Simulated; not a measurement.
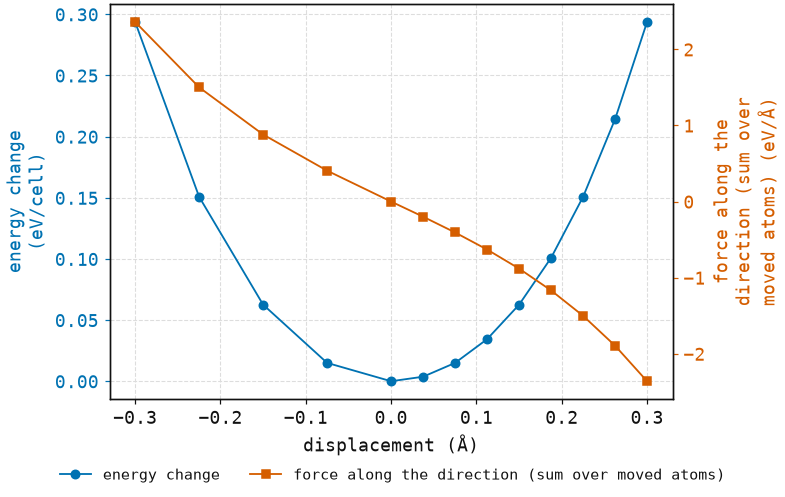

Figure. Energy change and force along the direction (sum over moved atoms) against displacement for CdF₂, space group Fm-3m (No. 225).

The points at displacement −0.225, −0.075, 0.15 and 0.3 follow from computed ones by symmetry.

The energy rises on both sides of the starting structure, which is therefore the lowest of these points. The energy change is 0.2938 eV/cell at displacement −0.3000 Å and 0.2938 eV/cell at 0.3000 Å; the lowest computed point is at displacement 0.0000 Å (0.0000 eV/cell), in a single well. The force along the direction (sum over moved atoms) falls from 2.36 eV/Å at displacement −0.3000 Å to −2.36 eV/Å at 0.3000 Å, and changes sign near 0.000 Å. The harmonic force constant k (E = k x²/2 near the start) is 5.27 eV/Å².

Method: all atoms of one element of a crystal moved along a line, all else fixed, by plane-wave density functional theory with PAW datasets, free energies less that of the undisturbed cell; scalar-relativistic. Level: r2SCAN, no spin polarisation.

- wave cutoff: 500 eV
- k mesh: 8×8×8
- occupations: Gaussian
- smearing width: 0.05 eV
- k shift: (0, 0, 0) (mesh steps)
- start: as given
- moved element: Cd
- direction: (0.5774, 0.5774, 0.5774) (Cartesian unit vector)

Structure:
```
CELL_PARAMETERS angstrom
0.00000 2.69400 2.69400
2.69400 0.00000 2.69400
2.69400 2.69400 0.00000
ATOMIC_POSITIONS crystal
Cd 0.00000 0.00000 0.00000
F 0.25000 0.25000 0.25000
F 0.75000 0.75000 0.75000
```

Limits of the calculation: reference crystal is not relaxed.

Cost: 9 of the runs behind this (r2SCAN single point; inputs of 3 atoms) took 3.8 to 17 s of wall time each (median 13 s), on one thread of Arm Neoverse V1. Launch command: `dft run input.yaml --threads 1 --pin off --max-ram 2560MiB --backend cpu --events-out ev --progress --plain --runs-dir out`. The hosts were shared, and the program was a development build.
